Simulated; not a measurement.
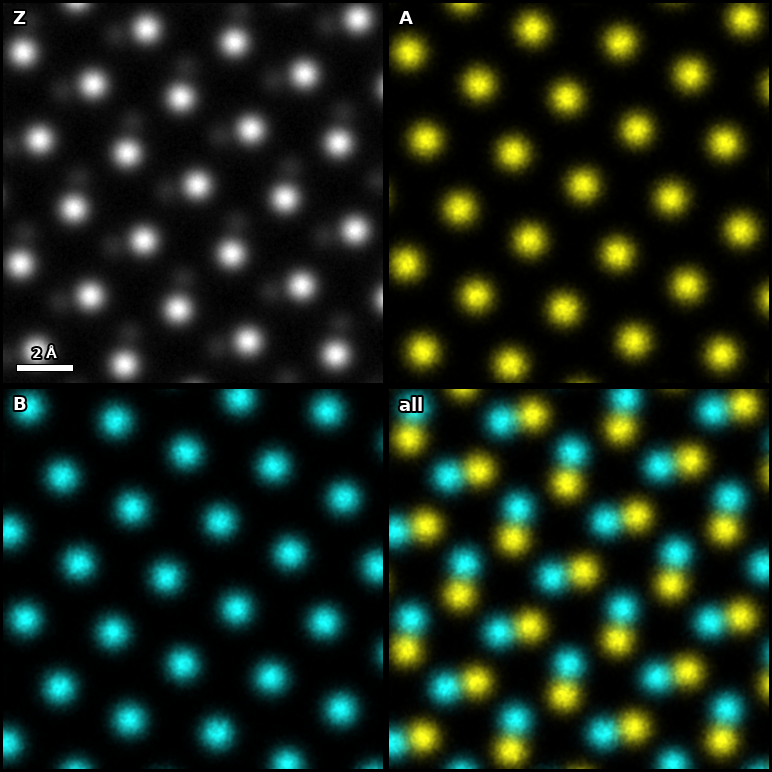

GaN (P6_3mc, No. 186) along [100]. Panel Z: The image is simulated as a sum over atoms of Z^1.6, blurred by a 0.72 Å probe (no channelling). The probe carries 25 % of its weight in a tail 2.5 times as wide. The display is stretched by a gamma of 0.8; percentages refer to the linear signal. Shot noise was added. The other panels are simulated element maps (the number of atoms of one element along the beam, blurred by 0.9 Å, with counting noise; each on its own scale, no channelling); the last overlays them. Atomic positions: the geometry relaxed with the program, DFT PBE, scalar-relativistic, plane waves, PAW.

```
CELL_PARAMETERS angstrom
3.21837 0.00000 0.00000
-1.60919 2.78719 0.00000
0.00000 0.00000 5.24317
ATOMIC_POSITIONS crystal
Ga 0.66667 0.33333 0.49913
Ga 0.33333 0.66667 0.99913
N 0.66667 0.33333 0.87587
N 0.33333 0.66667 0.37587
```

**Which element does each lettered map show?**

A: Ga, B: N. The projected cell (2.79 × 5.24 Å, 90°) holds 4 columns: 2 of Ga and 2 of N. No column is shared by two of the mapped elements.

Run time: a run of the PBE cell relaxation behind this (4 atoms in its input) took 63 s on one thread of Arm Neoverse V1, with a peak memory of 0.38 GiB. Command: `dft run input.yaml --threads 1 --pin off --max-ram 2560MiB --backend cpu --events-out ev --progress --plain --runs-dir out`. The host was shared, so the time is rough. The program was a development build.
